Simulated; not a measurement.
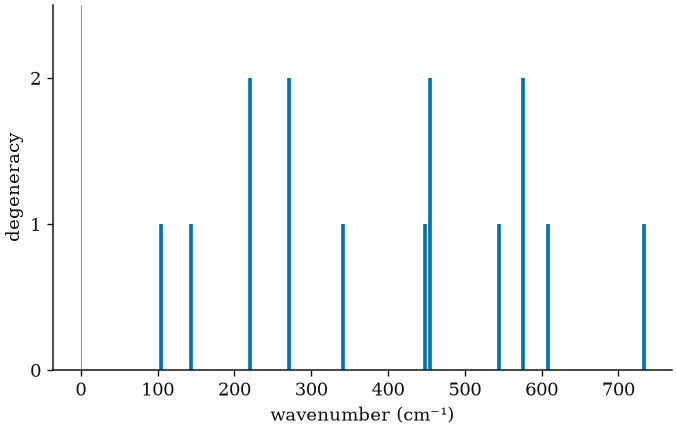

The plot gives the computed zone-centre optical phonon frequencies (the three acoustic modes are left out).

How it was computed, with an electronic-structure code: harmonic phonon frequencies at the zone centre with atoms at rest in the given cell, without the long-range term of polar modes, the three translations left out, imaginary frequencies are negative; plane waves with PAW datasets, Γ-centred k mesh. Level: PBEsol, no spin polarisation.

Question: For which of these solids was it computed?
A. SnO₂, P4_2/mnm (No. 136), 12.2 Å³/atom
B. ZrO₂, Fm-3m (No. 225), 10.8 Å³/atom
C. SnSe₂, P-3m1 (No. 164), 25.9 Å³/atom
D. TlBi₂, P6/mmm (No. 191), 30.6 Å³/atom

Answer: A, SnO₂: modes from 104.0 to 732.9 cm⁻¹. The others give: SnSe₂, modes from 118.6 to 243.8 cm⁻¹; ZrO₂, modes from 246.3 to 565.7 cm⁻¹; TlBi₂, modes from 26.5 to 77.2 cm⁻¹.

For SnO₂, limits of the calculation: response not fully shown to be converged on the k mesh.

For SnSe₂, limits of the calculation: a crossing between the sampled k points may be missed; response not fully shown to be converged on the k mesh.

For TlBi₂, limits of the calculation: metal sensitive to the k mesh.

Cost: 4 timed runs behind this (PBEsol phonon) needed 5.9 to 17 min of wall time each, on 1 to 2 threads of Arm Neoverse V1. Launch command of the longest: `dft run input.yaml --threads 1 --pin off --max-ram 4096MiB --backend cpu --events-out ev --progress --plain --runs-dir out`. The hosts were shared with other jobs. The program was a development build.
